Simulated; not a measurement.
## Energy of Al3Ni2 along a strain of the cell

System: Al3Ni2 (P-3m1, 5 atoms in the cell).
Method: DFT PBEsol, scalar-relativistic, plane waves, PAW, no spin polarisation.

The 5 runs differ only in the geometry, by a strain of the cell at fixed fractional positions. Against run 3, the strain is εxx = η and εyy = η. The structure derives from a Materials Project entry.

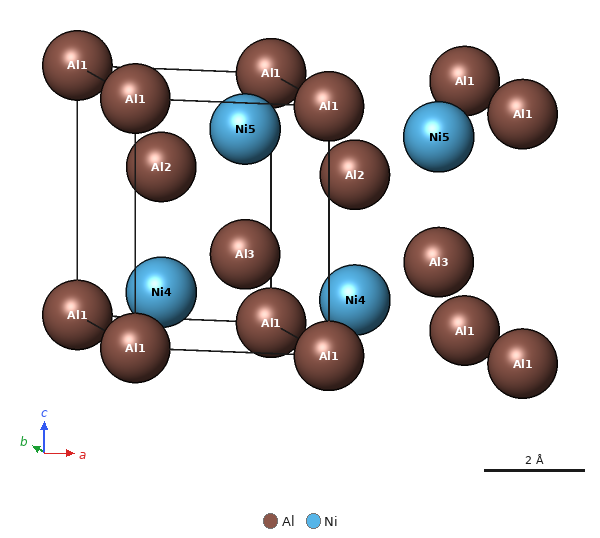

Figure 1. The structure of run 3 (spheres-only view of the cell of the calculation, repeated 2 × 1 × 1, seen slightly off an axis; atoms are numbered from 1 in the order of the input).

**Input of run 3**
```yaml
crystal:
  lattice:
    - [4.0031396433, 0.0, 0.0]
    - [-2.0015698216, 3.466820626, 0.0]
    - [0.0, 0.0, 5.1024378412]
  atoms:
    - { symbol: Al, position: [0.0, 0.0, 0.0] }
    - { symbol: Al, position: [0.3333333333, 0.6666666667, 0.6477829059] }
    - { symbol: Al, position: [0.6666666667, 0.3333333333, 0.3522170941] }
    - { symbol: Ni, position: [0.3333333333, 0.6666666667, 0.1455709067] }
    - { symbol: Ni, position: [0.6666666667, 0.3333333333, 0.8544290933] }
basis:
  ecutwfc: 420
kpoints:
  mp_grid: { grid: [12, 12, 10] }
hamiltonian:
  xc: pbesol
scf:
  occupations: { method: gaussian, width: 0.15 }
output:
  forces: true
  stress: true
  eigenvalues: true
```

Command:
```bash
dft run input.yaml --threads 2 --pin off --max-ram 5120MiB --backend cpu --events-out ev --progress --plain --runs-dir out
```

Run 4 differs from it as follows:
```diff
-    - [4.0031396433, 0.0, 0.0]
-    - [-2.0015698216, 3.466820626, 0.0]
+    - [4.1032181344, 0.0, 0.0]
+    - [-2.0516090672, 3.5534911417, 0.0]
```

**Results, with one run withheld**

| run | strain parameter η (%) | free energy per atom, from the lowest run given (meV) | pressure (GPa) |
| --- | --- | --- | --- |
| 1 | −5.0000 | 49.69 | 9.41 |
| 2 | −2.5000 | 3.76 | 0.55 |
| 3 | 0.0000 | 0.00 | −6.28 |
| 4 | 2.5000 | ? | ? |
| 5 | 5.0000 | 88.16 | −15.31 |

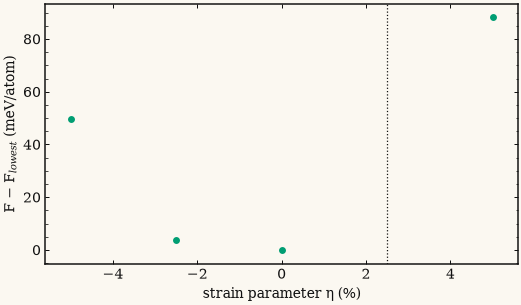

Figure 2. Free energy per atom of the runs given; the dotted line marks run 4.

Estimate the energy of run 4 from the others.

A quadratic polynomial in the coordinate, fitted to the 4 runs given, misses them by at most 2.24 meV per atom. With x = η + 0.6250, it reads F = −3.0572 + 0.44279 x + 2.8131 x² (meV per atom). At run 4 it gives 25.80 meV per atom, and the run itself gives 30.45. The fit has its minimum at η = −0.7037 %.

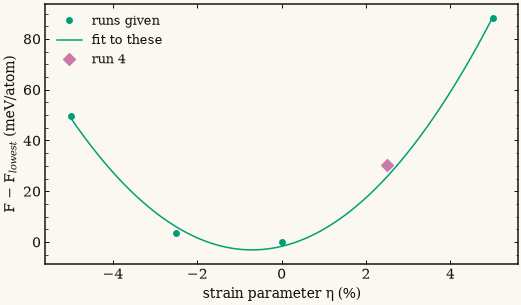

Figure 3. The fit and the withheld run.

**Output, shortened to warnings, some set-up lines, iterations and results (run 4)**
```
Basis set: ecut = 420 eV, 1421 PW (Γ), exchange–correlation on 60×60×72 points (8 copies of the dense FFT grid, shifted against one another)
Symmetry: 12 space group operations
k-points: 162 of 1440
Initial density: superposition of atomic densities (neutral atoms: chi_scale 0, normalization atom), corrected by the library's trained network
[...]
SCF iter   1: F=—  HF=-13186.417643 eV  |F-HF|=—  |Δ(HF+E_count)|=         —  Δρ=1.14e-2  dr2=5.27e-2  ethr=1.77e-3  ⟨swp⟩=5.9  Hψ=20060  notcnv=0
SCF iter   2: F=—  HF=-13186.409723 eV  |F-HF|=—  |Δ(HF+E_count)|=   7.92e-3  Δρ=2.65e-3  dr2=3.27e-3  ethr=1.17e-4  ⟨swp⟩=2.7  Hψ=8893  notcnv=0  defer=10
SCF iter   3: F=—  HF=-13186.409274 eV  |F-HF|=—  |Δ(HF+E_count)|=   4.49e-4  Δρ=7.03e-4  dr2=4.05e-4  ethr=7.26e-6  ⟨swp⟩=1.9  Hψ=6493  notcnv=0  defer=10
SCF iter   4: F=—  HF=-13186.409175 eV  |F-HF|=—  |Δ(HF+E_count)|=   9.89e-5  Δρ=1.36e-4  dr2=2.21e-5  ethr=9.00e-7  ⟨swp⟩=2.2  Hψ=6496  notcnv=0  defer=10
SCF iter   5: F=—  HF=-13186.409190 eV  |F-HF|=—  |Δ(HF+E_count)|=   1.49e-5  Δρ=6.78e-5  dr2=3.10e-6  ethr=4.91e-8  ⟨swp⟩=2.3  Hψ=6851  notcnv=0  defer=10
SCF iter   6: F=—  HF=-13186.409190 eV  |F-HF|=—  |Δ(HF+E_count)|=   1.43e-7  Δρ=3.56e-5  dr2=1.12e-6  ethr=6.90e-9  ⟨swp⟩=2.0  Hψ=6331  notcnv=0  defer=10
SCF iter   7: F=-13186.409190 eV  HF=-13186.409190 eV  |F-HF|=1.05e-7  |Δ(HF+E_count)|=   6.71e-8  Δρ=8.94e-6  dr2=8.96e-8  ethr=2.22e-10  ⟨swp⟩=6.6  Hψ=20791  notcnv=0
SCF 1 converged in 7 iterations: F = -13186.409190 eV  dr2 = 8.96e-8
SCF converged after 7 iterations
Free energy (F): -13186.409190 eV
Harris-Foulkes:  -13186.409190 eV  (|F-HF|=1.05e-7)
Internal energy: -13186.391966 eV  (E = F + TS)
E sigma→0 (E₀):  -13186.400578 eV
Entropy (-TS):   -0.017224 eV (-3.445 meV/atom)
Fermi energy:    9.949153 eV
--- Per-component energies (eV) ---
  E_band       = -810.431448
  E_kinetic    = 636.917828
  E_local      = -10499.759688  (includes V_loc(G=0)·N_el)
  E_nonlocal   = 1303.126585
  E_hartree    = 4559.535571
  E_xc         = -287.215375
  E_vxc        = -306.290893  (∫ρ·V_xc dr)
  E_paw        = -4556.775606  (= ΣΔE_a)
  E_vpaw       = -1063.522696  (= ΣTr[D̂ρ^β])
  E_aug_tail   = 0.000939  (compensation charges beyond the density's cutoff)
  E_ewald      = -4342.674214
  E_core_change = 0.451995  (= ΣΔE_core)
  E_smearing   = -0.017224  (= −TS)
  E_closure    = -0.000000  (closes the sum)
  Σ components = -13186.409190   (vs F -13186.409190, Δ=0.00e0)
--- Forces (eV/Å), atoms counted from 1 ---
  atom   1  Al    -0.00000000     0.00000000     0.00000000
  atom   2  Al    -0.00000000    -0.00000000     0.16053039
  atom   3  Al     0.00000000     0.00000000    -0.16053039
  atom   4  Ni    -0.00000000     0.00000000    -0.05924060
  atom   5  Ni     0.00000000    -0.00000000     0.05924060
  max |Σ_I F_I| component: 9.25e-18 eV/Å
--- Stress (GPa, compression-positive) ---
       -9.960554       0.000000       0.000000
       -0.000000      -9.960554       0.000000
        0.000000       0.000000     -14.459753
  P = ⅓ Tr σ = -11.4603 GPa (-114.603 kbar)
```

Notes: The run has no spin polarisation, so a magnetic state may lie lower.

Cost: 5 timed runs behind this (PBEsol single point; inputs of 5 atoms) needed 7.7 to 10 s of wall time each (median 8.2 s), on 2 threads of Intel Xeon Platinum 8375C (Ice Lake). The hosts were shared with other jobs. The program was a development build.
